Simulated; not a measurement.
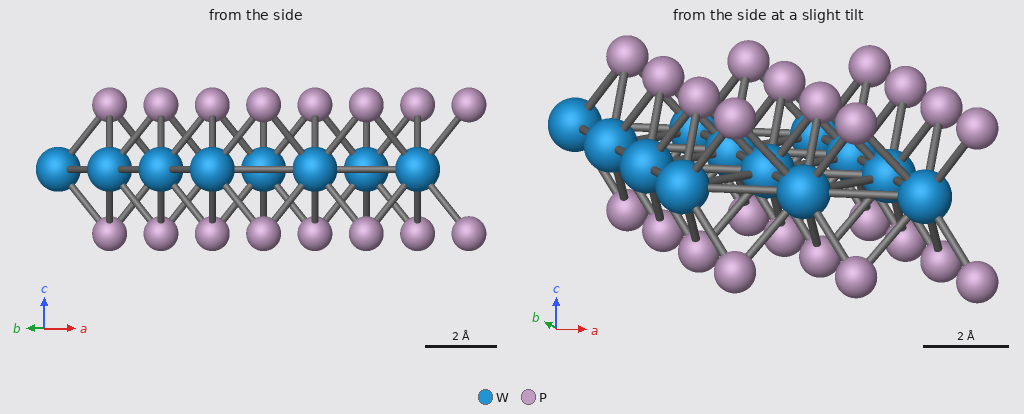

A ball-and-stick picture of a periodic sheet, seen from the side and from the side at a slight tilt. The surface normal points up in side views; the vacuum is left out. 3×4 cells are drawn in the plane, with atoms at the edges repeated.

The cell holds 2 P, 1 W.

Name the terminations.

The top face ends in P, the bottom face in P. The two faces are alike.

What height do the atoms span?

About 3.7 Å from the lowest to the highest atom.

Go down through the slab and list the planes.

Three planes: P / W / P.

It goes back to a structure listed in the Materials Project, with elements exchanged, so it need not be a known form of the compound. What is shown is the relaxed result from the program, DFT PBEsol, scalar-relativistic, plane waves, PAW.

The PBEsol cell relaxation behind this (3 atoms in its input) took 2.6 min on one thread of virtual AMD Turin (Zen 5), with a peak memory of 0.61 GiB. The host was shared, and the program was a development build.
